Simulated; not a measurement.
Cell and atoms:

```xyz
21
Lattice="4.2085 0.0000 0.0000 -2.1043 3.6447 0.0000 0.0000 0.0000 39.9395" Properties=species:S:1:pos:R:3 pbc="T T T"
Ge    0.0000    2.4298    3.8488
Sb    0.0000    2.4298    9.5059
Sb    0.0000    0.0000    0.1256
Te    0.0000    0.0000    5.2550
Te    2.1043    1.2149    7.8063
Te    0.0000    0.0000   11.5232
Te    2.1043    1.2149    1.8747
Ge    0.0000    0.0000   17.1620
Sb    0.0000    0.0000   22.8191
Sb    2.1043    1.2149   13.4388
Te    2.1043    1.2149   18.5682
Te    0.0000    2.4298   21.1195
Te    2.1043    1.2149   24.8364
Te    0.0000    2.4298   15.1878
Ge    2.1043    1.2149   30.4752
Sb    2.1043    1.2149   36.1322
Sb    0.0000    2.4298   26.7519
Te    0.0000    2.4298   31.8814
Te    0.0000    0.0000   34.4327
Te    0.0000    2.4298   38.1496
Te    0.0000    0.0000   28.5010
```

> What would you see if this were drawn?

The stoichiometry is GeSb₂Te₄. The symmetry is that of R3m (No. 160), on a rhombohedral (trigonal R) lattice. Content of the cell: 3 Ge, 6 Sb, 12 Te (Z = 3). Ge bonds to six Te in a distorted octahedral arrangement at 2.81 to 3.13 Å. The coordination shell of Sb holds six Te in a distorted octahedral arrangement at 2.97 to 3.16 Å. The numbers of neighbours within bonding distance are Te 3 to 6 (mean 4.5). The bonds build GeSb2Te4 layers parallel to (001).

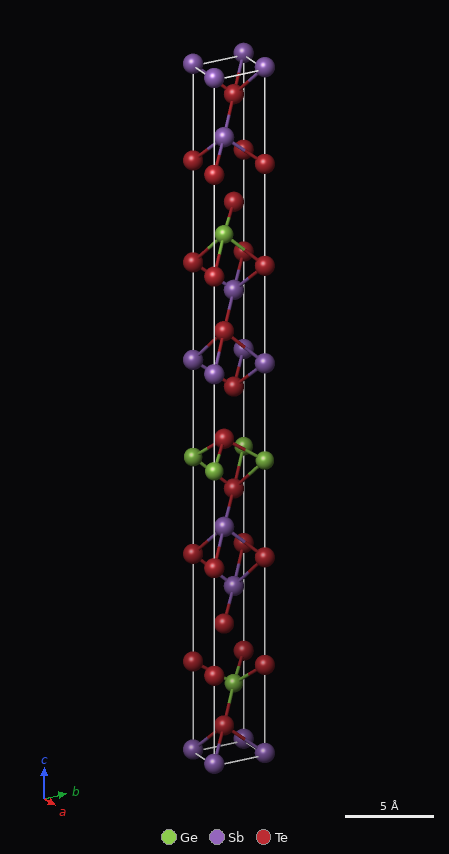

Structure drawing (ball-and-stick), viewed slightly off an axis. The conventional unit cell is outlined; an atom on or near a face, edge or corner is repeated at each equivalent position.

The cell started as a structure listed in the Materials Project. The atoms were relaxed in a fixed cell with the program, DFT LDA, scalar-relativistic, plane waves, PAW.

Timing: the LDA elastic-constant run behind this (7 atoms in its input) took 52 min (wall time) on 4 threads of Intel Xeon 6975P-C (Granite Rapids), with a peak memory of 4.8 GiB. Launch command: `dft run input.yaml --threads 4 --pin off --max-ram 12288MiB --backend cpu --events-out ev --progress --plain --runs-dir out`. The host was shared, so the time is rough. The program was a development build.
